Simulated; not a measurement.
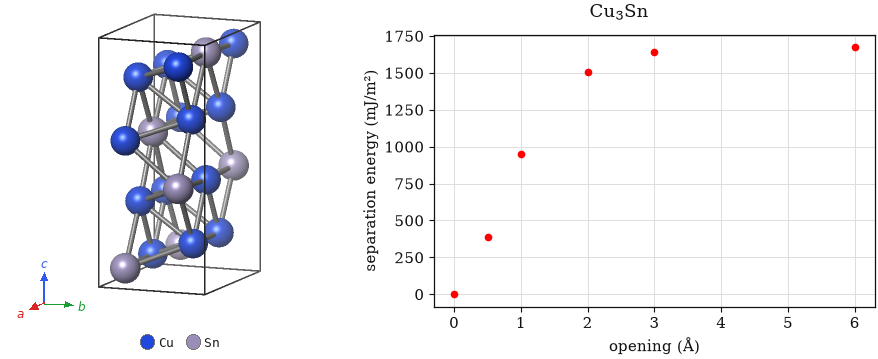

The plot gives the computed separation energy against opening for Cu₃Sn, space group P6_3/mmc (No. 194). The cell is drawn beside the plot.

Starting cell:
```xyz
16
Lattice="2.7806 -4.8161 0.0000 0.0000 0.0000 -4.3665 8.3417 4.8161 0.0000" Properties=species:S:1:pos:R:3 pbc="T T T"
Cu    7.5553    2.8621   -1.0916
Cu    4.7747   -1.9540   -1.0916
Cu   10.3358   -0.4541   -3.2749
Cu    4.7747   -0.4541   -3.2749
Cu    3.4757   -2.7039   -3.2749
Cu    6.2563    2.1122   -3.2749
Cu    9.0369    0.2959   -1.0916
Cu    3.4757    0.2959   -1.0916
Cu    2.1767   -1.9540   -1.0916
Cu    4.9573    2.8621   -1.0916
Cu    2.1767   -0.4541   -3.2749
Cu    7.7379   -0.4541   -3.2749
Sn    9.0369    2.0067   -3.2749
Sn    3.4757    2.0067   -3.2749
Sn    0.6951    0.4013   -1.0916
Sn    6.2563    0.4013   -1.0916
```

How it was computed, with an electronic-structure code: rigid opening of a crystal across a plane by lengthening cell vector c along the normal, one cut a cell, unrelaxed, by plane-wave density functional theory with PAW datasets, free energies less that of the undisturbed cell; scalar-relativistic. Level: PBE, no spin polarisation.

```csv
setting,value
wave cutoff,420 eV
k mesh,7×9×4
occupations,Gaussian
smearing width,0.15 eV
k shift,"(0, 0, 0) (mesh steps)"
start,relaxed
height of the cut,0 (fraction of cell vector c)
```

From this curve and the settings, what does the calculation give for the traction at the same points?

The traction goes from −0.53 GPa at opening 0.0 Å to 0.01 GPa at 6.0 Å, not monotonically, with a high of 11.78 GPa at 0.5 Å.

```tsv
opening (Å)	traction (GPa)
0.0	-0.53
0.5	11.78
1.0	9.62
2.0	2.62
3.0	0.55
6.0	0.01
```

Timing: 6 of the runs behind this (PBE single point; inputs of 16 atoms) took 73 s to 2.4 min of wall time each (median 1.7 min), on 2 threads of Arm Neoverse V2. Launch command: `dft run input.yaml --threads 2 --pin off --max-ram 5120MiB --backend cpu --events-out ev --progress --plain --runs-dir out`. The hosts were shared, and the program was a development build.
